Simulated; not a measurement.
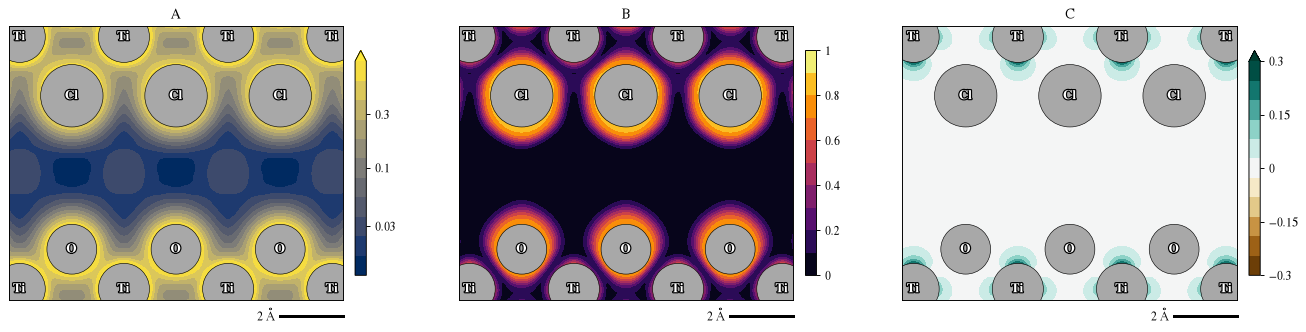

TiClO: 3 fields on the (010) plane of the conventional cell, with unlabelled colour scales. Grey discs cover the atomic cores.

Space group Pmmn; changed on purpose from its base cell (strained, and its atoms moved where the space group lets them); not relaxed (largest force 1.0 eV/Å); computed pressure about 2 GPa in this cell; spin-polarised.

All numbers below come from DFT PBE, scalar-relativistic, plane waves, PAW.

The panels show electron localisation function, spin density and valence pseudo-density in some order. Assign them.

Panel A: valence pseudo-density. Panel B: electron localisation function. Panel C: spin density (confined to the magnetic sites and close to zero elsewhere). From the grid: Ti–Cl (2.47 Å): ρ is about 0.39 e/Å³ halfway; the ELF peaks at about 0.85 in the valence shell of Cl, 0.8 Å from its nucleus, and is about 0.40 at the midpoint. Ti–O (2.06 Å): ρ is about 0.53 e/Å³ halfway; the ELF peaks at about 0.85 in the valence shell of O, 0.6 Å from its nucleus, and is about 0.15 at the midpoint: no localised pair shows between them.

Timing: the PBE single point behind this (6 atoms in its input) took 84 s (wall time) on one thread (processor not recorded). Command: `dft run input.yaml --threads 1 --pin off --max-ram 2560MiB --backend cpu --events-out ev --progress --plain --runs-dir out`. The program was a development build.
